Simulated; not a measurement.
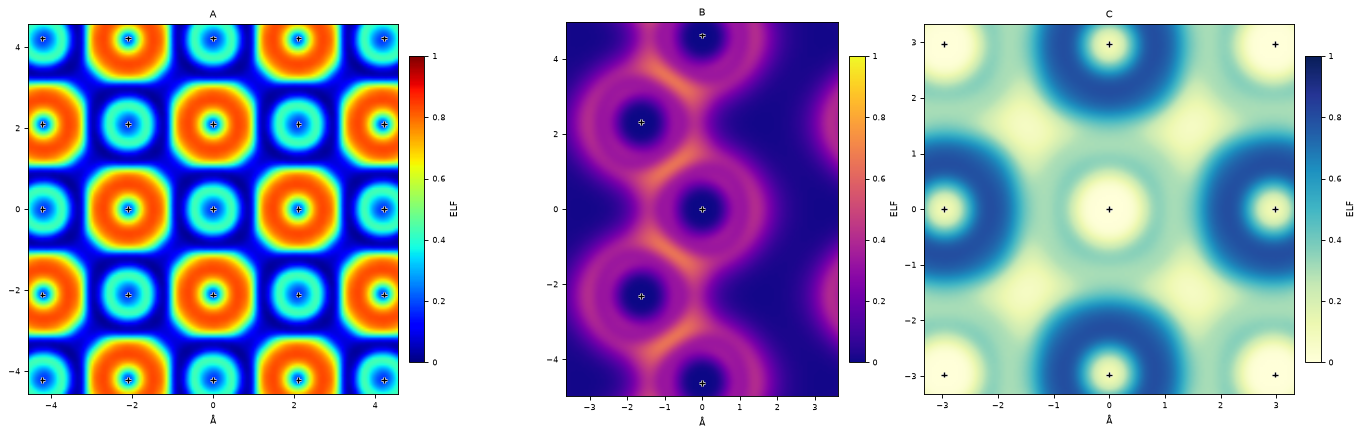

The electron localisation function of 3 systems, each on a plane through atoms (crosses mark nuclei in the plane).

The calculation used DFT PBEsol, scalar-relativistic, plane waves, PAW.

System 1: Sn, the (011) plane of the conventional cell. Space group Fd-3m; a cell that goes back to a database of computed crystals (as listed there, or changed since), not necessarily the ambient phase.

System 2: SnSe, the (001) plane of the conventional cell. Space group Fm-3m.

```yaml
crystal:
  lattice:
    - [5.94551, 0.00000, 0.00000]
    - [0.00000, 5.94551, 0.00000]
    - [0.00000, 0.00000, 5.94551]
  atoms:
    - { symbol: Sn, position: [0.00000, 0.00000, 0.00000] }
    - { symbol: Sn, position: [0.50000, 0.50000, 0.00000] }
    - { symbol: Sn, position: [0.50000, 0.00000, 0.50000] }
    - { symbol: Sn, position: [0.00000, 0.50000, 0.50000] }
    - { symbol: Se, position: [0.50000, 0.00000, 0.00000] }
    - { symbol: Se, position: [0.00000, 0.50000, 0.00000] }
    - { symbol: Se, position: [0.00000, 0.00000, 0.50000] }
    - { symbol: Se, position: [0.50000, 0.50000, 0.50000] }
```

System 3: MgO, the (100) plane of the conventional cell. Space group Fm-3m.

> Which map belongs to which system?

Panel A is system 3, MgO: the plane holds Mg and O. Mg–O (2.11 Å): the ELF peaks at about 0.85 in the valence shell of O, 0.6 Å from its nucleus, and is about 0.35 at the midpoint (a closed-shell, largely ionic contact). Panel B is system 1, Sn: the plane holds Sn. Sn–Sn (2.83 Å): the ELF peaks at about 0.65 between the atoms. Panel C is system 2, SnSe: the plane holds Sn and Se. Sn–Se (2.97 Å): the ELF is about 0.40 at the midpoint.

Cost: 3 timed runs behind this (PBEsol cell relaxation; inputs of 2 atoms) took 7.8 to 16 s of wall time each, on one thread of various AMD EPYC and Intel Xeon processors. Launch command of the longest: `dft run input.yaml --threads 1 --pin off --max-ram 3072MiB --backend cpu --events-out ev --progress --plain --runs-dir out`. The hosts were shared with other jobs. The program was a development build.
